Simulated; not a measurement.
## Geometry relaxation of Ag12I (part 1 of 2)

The run: geometry relaxation of Ag12I (slab, 13 atoms in the cell). Method and program: DFT PBE+D3(BJ), scalar-relativistic, plane waves, PAW, no spin polarisation.

The structure derives from an entry of the Crystallography Open Database. The input holds or restrains some coordinates. Figures and captions count atoms from 1; the log counts them from 0 in places.

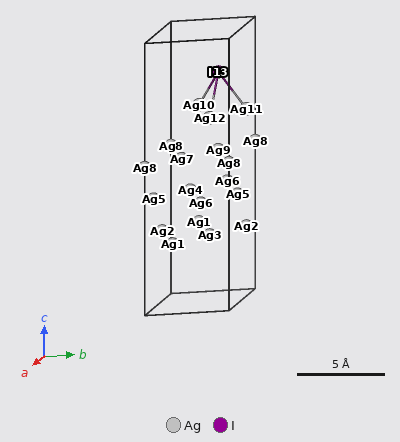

**Figure 1.** The input geometry (ball-and-stick view of the cell of the calculation, with the vacuum cut short, seen slightly off an axis; atoms are numbered from 1 in the order of the input). An atom can appear more than once, as a periodic image.

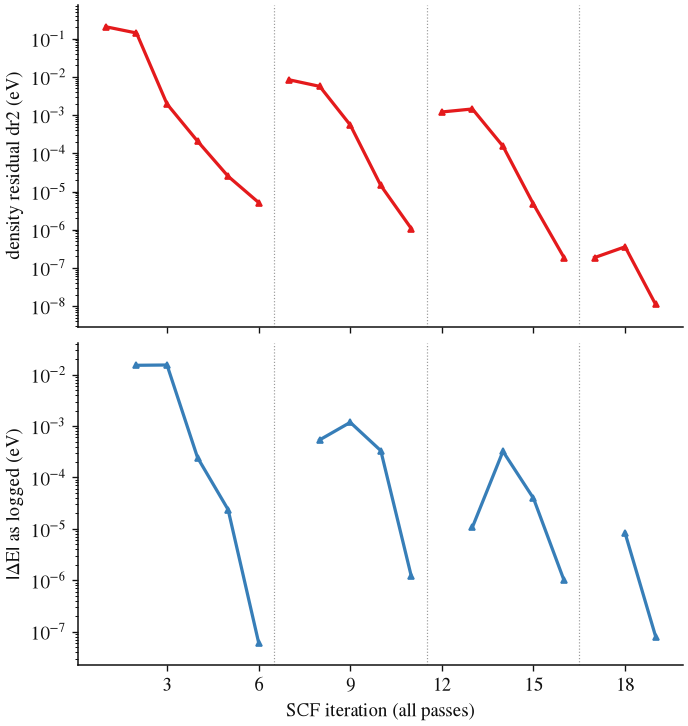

**Figure 2.** Convergence of the self-consistent field: density residual dr2 and size of the energy change against the SCF iteration. The dotted lines part the SCF passes of the relaxation: geometry steps, rejected trials and re-solves on a re-selected basis. The passes take 6, 5, 5 and 3 iterations.

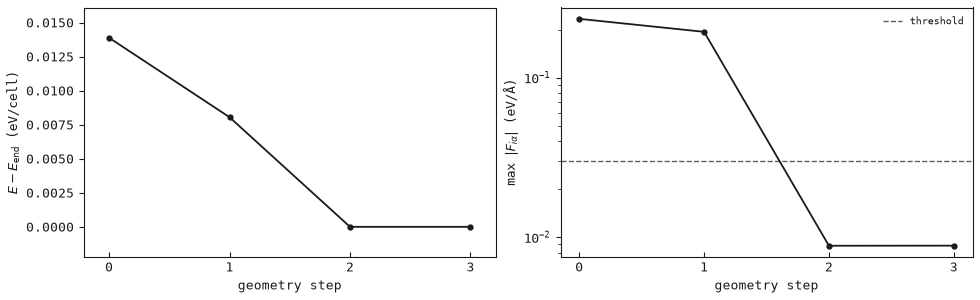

**Figure 3.** Progress of the restrained relaxation, step by step (the first geometry is step 0 here and step 1 in the log).

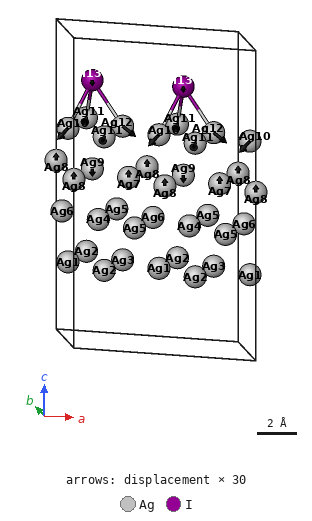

**Figure 4.** The starting structure with the displacements as black arrows, magnified 30 times (ball-and-stick view of the 2 × 1 repeat of the cell, with the vacuum cut short, seen slightly off an axis). The largest moves, 0.030 Å, are those of Ag10, Ag11 and Ag12. Largest moves by element: Ag 0.030 Å, I 0.011 Å. The cell stays as it was. Among the contacts that change: Ag10–I13 2.854 → 2.874 Å. After 3 geometry steps the energy has fallen by 13.9 meV per cell of the calculation. The largest force component left free by the constraints goes from 0.23 to 0.0088 eV/Å. (Atoms are counted from 1 in the order of the input.)

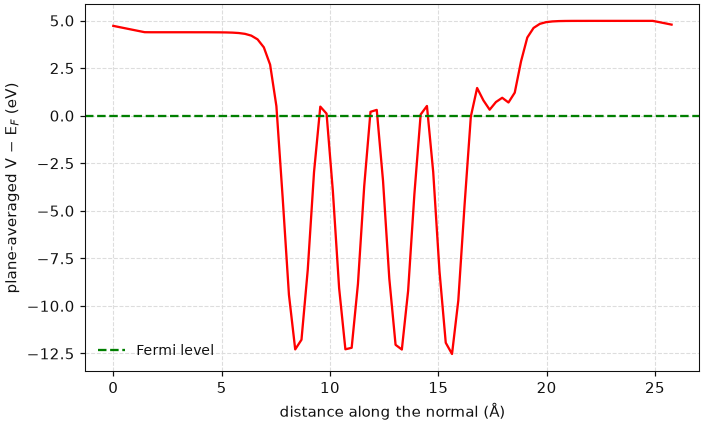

**Figure 5.** Plane average of the electrostatic potential energy of an electron across the cell, from the Fermi level. The vacuum level lies 4.98 eV above the Fermi level on the upper side and 4.39 eV on the lower.

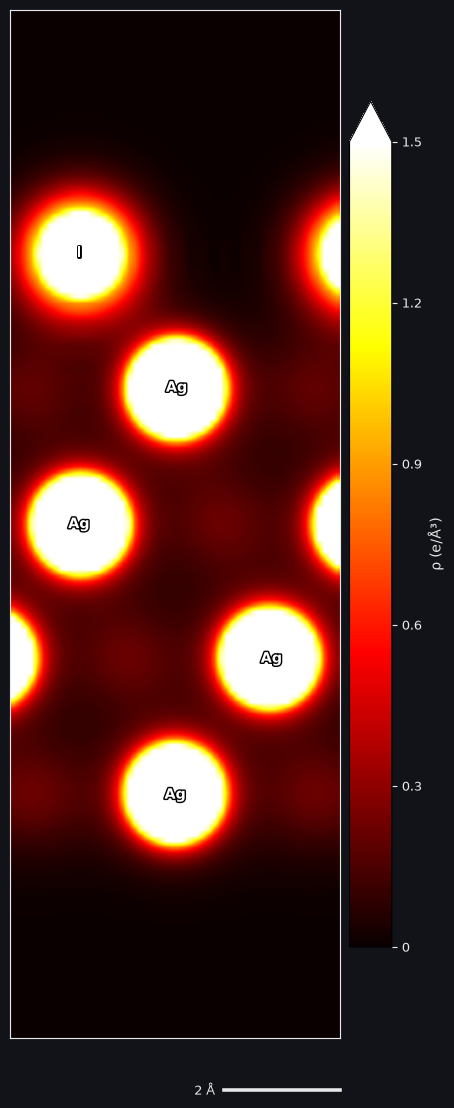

**Figure 6.** Valence electron density on the (010) plane of the calculation cell, a cut from vacuum to vacuum. Atoms in the plane: Ag and I. Ag–I (2.87 Å): ρ at the midpoint is about 0.3 e/Å³. The density dies away to nearly zero in the vacuum. The plotted fields are those of the smooth pseudo-waves, so they aren't physical inside the PAW spheres.

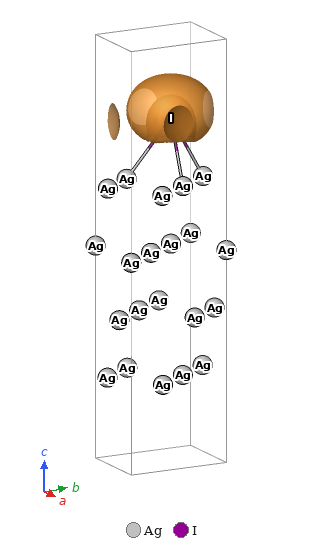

**Figure 7.** Isosurface of the electron localisation function at 0.65 (orange), seen slightly off an axis. Core shells and regions of very low density are left out. Sticks mark near contacts. Profiles from the grid: Ag–I (2.87 Å): the ELF peaks at about 0.60 in the valence shell of I, 1.1 Å from its nucleus, and drops to about 0.15 between the two atoms; a polar contact without a shared pair, in a metal.

The input that produced these results follows, with the program's output.

**Input**
```yaml
crystal:
  lattice:
    - [4.9888483875, 0.0, 0.0]
    - [-2.4944241938, 4.3204694392, 0.0]
    - [0.0, 0.0, 26.0552970503]
  atoms:
    - { symbol: Ag, position: [0.0, 0.3333333333, 0.3262292494] }
    - { symbol: Ag, position: [0.3333333333, 0.0, 0.3262292494] }
    - { symbol: Ag, position: [0.6666666667, 0.6666666667, 0.3262292494] }
    - { symbol: Ag, position: [0.3333333333, 0.3333333333, 0.4164898087] }
    - { symbol: Ag, position: [0.6666666667, 0.0, 0.4164898087] }
    - { symbol: Ag, position: [0.0, 0.6666666667, 0.4164898087] }
    - { symbol: Ag, position: [0.6666666667, 0.3333333333, 0.5061894409] }
    - { symbol: Ag, position: [0.0, 0.0, 0.5061894409] }
    - { symbol: Ag, position: [0.3333333333, 0.6666666667, 0.5061894409] }
    - { symbol: Ag, position: [0.0, 0.3333333333, 0.5967823538] }
    - { symbol: Ag, position: [0.3333333333, 0.0, 0.5967823538] }
    - { symbol: Ag, position: [0.6666666667, 0.6666666667, 0.5967823538] }
    - { symbol: I, position: [0.3333333333, 0.6666666667, 0.6858237489] }
basis:
  ecutwfc: 420
kpoints:
  mp_grid: { grid: [6, 6, 1] }
hamiltonian:
  xc: pbe
  dispersion: d3bj
scf:
  occupations: { method: gaussian, width: 0.1 }
output:
  forces: true
  eigenvalues: true
  write_density: true
  write_potential: true
  elf: true
  volumetric_format: npy
relax:
  adjacent_minimum: "off"
  f_tol: 0.03
  max_steps: 70
  constraints: [{ sites: [0, 1, 2, 3, 4, 5] }]
efield:
  axis: 3
  dipole_correction: true
```

Launch command:
```bash
dft run input.yaml --threads 4 --pin off --max-ram 10240MiB --backend cpu --events-out ev --progress --plain --runs-dir out
```

**The program's output**
```
Engine: dft, x86_64-unknown-linux-gnu
Pseudopotentials: kind: paw
Pseudopotential: Ag, paw, valence charge 19, recommended cutoff 420 eV (normal), Ag.paw
Pseudopotential: I, paw, valence charge 17, recommended cutoff 420 eV (normal), I.paw
Functional definition: PBE
  parameter kappa = 0.804
  parameter beta = 0.06672455060314922
  exchange = pbe_x(kappa = kappa, mu = beta*pi^2/3)
  correlation = pbe_c(beta = beta)
Crystal: 13 atoms, lattice volume = 561.600 Å³
Basis set: ecut = 420 eV, 11013 PW (Γ), exchange–correlation on 72×72×360 points (8 copies of the dense FFT grid, shifted against one another)
Bands: 147, of which v1, the nominal top of the filled ones, is band 123 counted from 1 (122 counted from 0)
Symmetry: 6 space group operations
Space group: P31m (ITA 157), of the structure as read, at distance tolerance 8.3e-5 Å
k-points: 7 of 36 (time reversal used)
Non-local potential: Ag, projectors of the file, l = 0: 3, l = 1: 2, l = 2: 2, l = 3: 1
Non-local potential: I, projectors of the file, l = 0: 2, l = 1: 2, l = 2: 2, l = 3: 2
PAW form: soft (Blöchl's): semilocal exchange-correlation on the pseudo side does not see the compensation charge
PAW one-centre angular grid: Ag, 590 points (default); XC on 64 Gauss nodes
PAW one-centre angular grid: I, 590 points (default); XC on 64 Gauss nodes
Initial density: superposition of atomic densities (neutral atoms: chi_scale 0, normalization atom), corrected by the library's trained network
Initial wavefunctions: pseudopotential atomic-orbital guess
Functional: x = pbe(κ = 0.804, μ = 0.2195149727645171), c = pbe(β = 0.06672455060314922)
SCF iter   1: F=—  HF=-98604.502116 eV  |F-HF|=—  |Δ(HF+E_count)|=         —  Δρ=1.84e-3  dr2=2.05e-1  ethr=1.77e-3  p=-0.090 e·Å  D=-2.89e-2 V/Å  ΔV_dip=0.75 eV  dr2_dipole=6.47e-2  V_vac-E_F(+/−)=5.17/4.42 eV  ⟨swp⟩=7.1  Hψ=4193  notcnv=0  defer=47
efield: sawtooth ramp at fractional position 0.9560 (placed from the atoms, in the widest stretch of the axis that holds none; the zero of the levels goes with the place), width 0.1000; the density the first Hamiltonian is built on has a dipole p = -0.090 e·Å; the dipole correction subtracts the counter field D = -2.89e-2 V/Å, which shifts the + side's vacuum level by +0.75 eV against the − side's; the planar-averaged density in the ramp window peaks in size at 9.2e-6 e/Å³
preconditioner: auto → LDOS  [insulator: Δε(μ)=0.186 eV  Ē_g=9.450 eV  σ=0.100 eV  W_gap=0.54  n_scr=108 (ndim 8)  ℏωp=18.5 eV  f_vac=0.550  D(μ)=1.95/eV (n_scr^D=6)  ε∞_Penn≈4.8  β→1.0]
SCF iter   2: F=—  HF=-98604.517358 eV  |F-HF|=—  |Δ(HF+E_count)|=   1.52e-2  Δρ=2.30e-3  dr2=1.41e-1  ethr=8.38e-5  p=-0.057 e·Å  D=-1.83e-2 V/Å  ΔV_dip=0.48 eV  dr2_dipole=2.45e-2  V_vac-E_F(+/−)=4.86/4.38 eV  ⟨swp⟩=2.0  Hψ=1666  notcnv=0  defer=102
SCF iter   3: F=—  HF=-98604.501990 eV  |F-HF|=—  |Δ(HF+E_count)|=   1.54e-2  Δρ=2.95e-4  dr2=1.95e-3  ethr=5.77e-5  p=-0.061 e·Å  D=-1.97e-2 V/Å  ΔV_dip=0.51 eV  dr2_dipole=7.67e-4  V_vac-E_F(+/−)=4.92/4.41 eV  ⟨swp⟩=2.4  Hψ=1270  notcnv=0  defer=102
SCF iter   4: F=—  HF=-98604.501746 eV  |F-HF|=—  |Δ(HF+E_count)|=   2.43e-4  Δρ=1.59e-4  dr2=2.08e-4  ethr=7.97e-7  p=-0.065 e·Å  D=-2.09e-2 V/Å  ΔV_dip=0.54 eV  dr2_dipole=1.24e-5  V_vac-E_F(+/−)=4.94/4.40 eV  ⟨swp⟩=2.0  Hψ=1467  notcnv=0  defer=94
SCF iter   5: F=—  HF=-98604.501770 eV  |F-HF|=—  |Δ(HF+E_count)|=   2.37e-5  Δρ=5.85e-5  dr2=2.51e-5  ethr=8.48e-8  p=-0.065 e·Å  D=-2.09e-2 V/Å  ΔV_dip=0.54 eV  dr2_dipole=5.25e-6  V_vac-E_F(+/−)=4.94/4.39 eV  ⟨swp⟩=2.1  Hψ=1423  notcnv=0  defer=92
SCF iter   6: F=-98604.501765 eV  HF=-98604.501770 eV  |F-HF|=4.95e-6  |Δ(HF+E_count)|=   6.13e-8  Δρ=2.35e-5  dr2=5.16e-6  ethr=9.18e-9  p=-0.065 e·Å  D=-2.11e-2 V/Å  ΔV_dip=0.55 eV  dr2_dipole=2.34e-6  V_vac-E_F(+/−)=4.94/4.39 eV  ⟨swp⟩=20.7  Hψ=11202  notcnv=0
SCF 1 converged in 6 iterations: F = -98604.501765 eV  dr2 = 5.16e-6
  greatest PAW one-centre occupation: 1.000 electrons in one spin orbital (limit 2), on the Ag atom at site 7 (counted from 0), in its partial waves of l = 0
relax step   1: F+E_penalty+E_count = -98604.50176493 eV  Δ(F+E_penalty+E_count) = +0.000e0 eV  max|allowed force component| = 2.337e-1 eV/Å  Δτ_max = 0.0000 Å  (6 SCF iters, dr2 threshold 2.25e-5 eV, accepted)
Initial density: handed on by an earlier stage of this run
Initial wavefunctions: those handed on with the density
iter 1 solved again at ethr=2.89e-6 eV; its pass at ethr=3.10e-3 eV (dr2=7.09e-3 eV) is discarded
SCF iter   1: F=—  HF=-98604.508576 eV  |F-HF|=—  |Δ(HF+E_count)|=         —  Δρ=1.07e-3  dr2=8.40e-3  ethr=2.89e-6  p=-0.065 e·Å  D=-2.11e-2 V/Å  ΔV_dip=0.55 eV  dr2_dipole=2.46e-3  V_vac-E_F(+/−)=4.94/4.39 eV  ⟨swp⟩=3.0  Hψ=3524  notcnv=0  defer=129
efield: sawtooth ramp at fractional position 0.9560 (handed on by an earlier solve), width 0.1000; the density the first Hamiltonian is built on has a dipole p = -0.065 e·Å; the dipole correction subtracts the counter field D = -2.11e-2 V/Å, which shifts the + side's vacuum level by +0.55 eV against the − side's; the planar-averaged density in the ramp window peaks in size at 3.3e-6 e/Å³
preconditioner: auto → LDOS  [metal: Δε(μ)=0.135 eV  Ē_g=9.403 eV  σ=0.100 eV  W_gap=0.47  n_scr=108 (ndim 8)  ℏωp=18.5 eV  f_vac=0.552  D(μ)=2.34/eV (n_scr^D=6)  β→1.0]
SCF iter   2: F=—  HF=-98604.509114 eV  |F-HF|=—  |Δ(HF+E_count)|=   5.39e-4  Δρ=6.49e-4  dr2=5.66e-3  ethr=2.89e-6  p=-0.074 e·Å  D=-2.39e-2 V/Å  ΔV_dip=0.62 eV  dr2_dipole=3.76e-4  V_vac-E_F(+/−)=5.01/4.39 eV  ⟨swp⟩=2.1  Hψ=1567  notcnv=0  defer=129
SCF iter   3: F=—  HF=-98604.507935 eV  |F-HF|=—  |Δ(HF+E_count)|=   1.18e-3  Δρ=2.12e-4  dr2=5.52e-4  ethr=2.31e-6  p=-0.073 e·Å  D=-2.35e-2 V/Å  ΔV_dip=0.61 eV  dr2_dipole=4.18e-6  V_vac-E_F(+/−)=5.00/4.39 eV  ⟨swp⟩=2.0  Hψ=1433  notcnv=0  defer=129
SCF iter   4: F=—  HF=-98604.507603 eV  |F-HF|=—  |Δ(HF+E_count)|=   3.32e-4  Δρ=4.97e-5  dr2=1.44e-5  ethr=2.25e-7  p=-0.072 e·Å  D=-2.32e-2 V/Å  ΔV_dip=0.61 eV  dr2_dipole=1.32e-6  V_vac-E_F(+/−)=4.99/4.39 eV  ⟨swp⟩=2.1  Hψ=1423  notcnv=0  defer=129
SCF iter   5: F=-98604.507601 eV  HF=-98604.507602 eV  |F-HF|=1.89e-7  |Δ(HF+E_count)|=   1.19e-6  Δρ=1.39e-5  dr2=1.07e-6  ethr=1.39e-9  p=-0.072 e·Å  D=-2.33e-2 V/Å  ΔV_dip=0.61 eV  dr2_dipole=7.39e-10  V_vac-E_F(+/−)=4.99/4.39 eV  ⟨swp⟩=19.9  Hψ=10018  notcnv=0
SCF 2 converged in 5 iterations: F = -98604.507601 eV  dr2 = 1.07e-6
relax step   2: F+E_penalty+E_count = -98604.50760142 eV  Δ(F+E_penalty+E_count) = -5.836e-3 eV  max|allowed force component| = 1.937e-1 eV/Å  Δτ_max = 0.0526 Å  (5 SCF iters, dr2 threshold 3.41e-6 eV, accepted)
SCF iter   1: F=—  HF=-98604.516026 eV  |F-HF|=—  |Δ(HF+E_count)|=         —  Δρ=5.28e-4  dr2=1.21e-3  ethr=7.35e-6  p=-0.072 e·Å  D=-2.33e-2 V/Å  ΔV_dip=0.61 eV  dr2_dipole=1.18e-4  V_vac-E_F(+/−)=5.00/4.39 eV  ⟨swp⟩=3.0  Hψ=2215  notcnv=0  defer=129
efield: sawtooth ramp at fractional position 0.9560 (handed on by an earlier solve), width 0.1000; the density the first Hamiltonian is built on has a dipole p = -0.072 e·Å; the dipole correction subtracts the counter field D = -2.33e-2 V/Å, which shifts the + side's vacuum level by +0.61 eV against the − side's; the planar-averaged density in the ramp window peaks in size at 3.0e-6 e/Å³
preconditioner: auto → LDOS  [metal: Δε(μ)=0.116 eV  Ē_g=9.417 eV  σ=0.100 eV  W_gap=0.45  n_scr=108 (ndim 8)  ℏωp=18.5 eV  f_vac=0.551  D(μ)=2.38/eV (n_scr^D=6)  β→1.0]
SCF iter   2: F=—  HF=-98604.516015 eV  |F-HF|=—  |Δ(HF+E_count)|=   1.08e-5  Δρ=3.60e-4  dr2=1.45e-3  ethr=4.93e-7  p=-0.071 e·Å  D=-2.29e-2 V/Å  ΔV_dip=0.60 eV  dr2_dipole=8.59e-5  V_vac-E_F(+/−)=4.98/4.39 eV  ⟨swp⟩=2.6  Hψ=1963  notcnv=0  defer=129
SCF iter   3: F=—  HF=-98604.515693 eV  |F-HF|=—  |Δ(HF+E_count)|=   3.22e-4  Δρ=1.13e-4  dr2=1.54e-4  ethr=4.93e-7  p=-0.071 e·Å  D=-2.27e-2 V/Å  ΔV_dip=0.59 eV  dr2_dipole=9.66e-6  V_vac-E_F(+/−)=4.98/4.39 eV  ⟨swp⟩=2.0  Hψ=1554  notcnv=0  defer=129
SCF iter   4: F=—  HF=-98604.515654 eV  |F-HF|=—  |Δ(HF+E_count)|=   3.93e-5  Δρ=2.35e-5  dr2=4.65e-6  ethr=6.29e-8  p=-0.071 e·Å  D=-2.30e-2 V/Å  ΔV_dip=0.60 eV  dr2_dipole=2.79e-7  V_vac-E_F(+/−)=4.98/4.39 eV  ⟨swp⟩=3.0  Hψ=1588  notcnv=0  defer=129
SCF iter   5: F=-98604.515653 eV  HF=-98604.515653 eV  |F-HF|=8.75e-8  |Δ(HF+E_count)|=   1.00e-6  Δρ=4.90e-6  dr2=1.87e-7  ethr=9.58e-10  p=-0.071 e·Å  D=-2.29e-2 V/Å  ΔV_dip=0.60 eV  dr2_dipole=1.70e-9  V_vac-E_F(+/−)=4.98/4.39 eV  ⟨swp⟩=19.0  Hψ=9092  notcnv=0
SCF 3 converged in 5 iterations: F = -98604.515653 eV  dr2 = 1.87e-7
relax step   3: F+E_penalty+E_count = -98604.51565296 eV  Δ(F+E_penalty+E_count) = -8.052e-3 eV  max|allowed force component| = 8.827e-3 eV/Å  Δτ_max = 0.0230 Å  (5 SCF iters, dr2 threshold 2.35e-6 eV, accepted)
iter 1 solved again at ethr=7.63e-11 eV; its pass at ethr=3.10e-3 eV (dr2=1.87e-7 eV) is discarded
SCF iter   1: F=—  HF=-98604.515661 eV  |F-HF|=—  |Δ(HF+E_count)|=         —  Δρ=4.91e-6  dr2=1.87e-7  ethr=7.63e-11  p=-0.071 e·Å  D=-2.29e-2 V/Å  ΔV_dip=0.60 eV  dr2_dipole=1.49e-9  V_vac-E_F(+/−)=4.98/4.39 eV  ⟨swp⟩=1.0  Hψ=2436  notcnv=0
efield: sawtooth ramp at fractional position 0.9560 (handed on by an earlier solve), width 0.1000; the density the first Hamiltonian is built on has a dipole p = -0.071 e·Å; the dipole correction subtracts the counter field D = -2.29e-2 V/Å, which shifts the + side's vacuum level by +0.60 eV against the − side's; the planar-averaged density in the ramp window peaks in size at 3.0e-6 e/Å³
preconditioner: auto → LDOS  [metal: Δε(μ)=0.116 eV  Ē_g=9.411 eV  σ=0.100 eV  W_gap=0.45  n_scr=108 (ndim 8)  ℏωp=18.5 eV  f_vac=0.551  D(μ)=2.40/eV (n_scr^D=6)  β→1.0]
SCF iter   2: F=—  HF=-98604.515653 eV  |F-HF|=—  |Δ(HF+E_count)|=   8.26e-6  Δρ=6.39e-6  dr2=3.58e-7  ethr=7.63e-11  p=-0.071 e·Å  D=-2.29e-2 V/Å  ΔV_dip=0.60 eV  dr2_dipole=1.33e-10  V_vac-E_F(+/−)=4.98/4.39 eV  ⟨swp⟩=2.0  Hψ=1736  notcnv=0
SCF iter   3: F=-98604.515653 eV  HF=-98604.515653 eV  |F-HF|=7.79e-9  |Δ(HF+E_count)|=   8.06e-8  Δρ=8.83e-7  dr2=1.11e-8  ethr=4.08e-11  p=-0.071 e·Å  D=-2.29e-2 V/Å  ΔV_dip=0.60 eV  dr2_dipole=7.65e-10  V_vac-E_F(+/−)=4.98/4.39 eV  ⟨swp⟩=10.3  Hψ=7350  notcnv=0
SCF 4 converged in 3 iterations: F = -98604.515653 eV  dr2 = 1.11e-8
```

Time and hardware: the PBE+D3(BJ) relaxation behind this (13 atoms in its input) took 40 s on 4 threads of Intel Xeon Platinum 8488C (Sapphire Rapids), with a peak memory of 2 GiB. The host was shared with other jobs. The program was a development build.
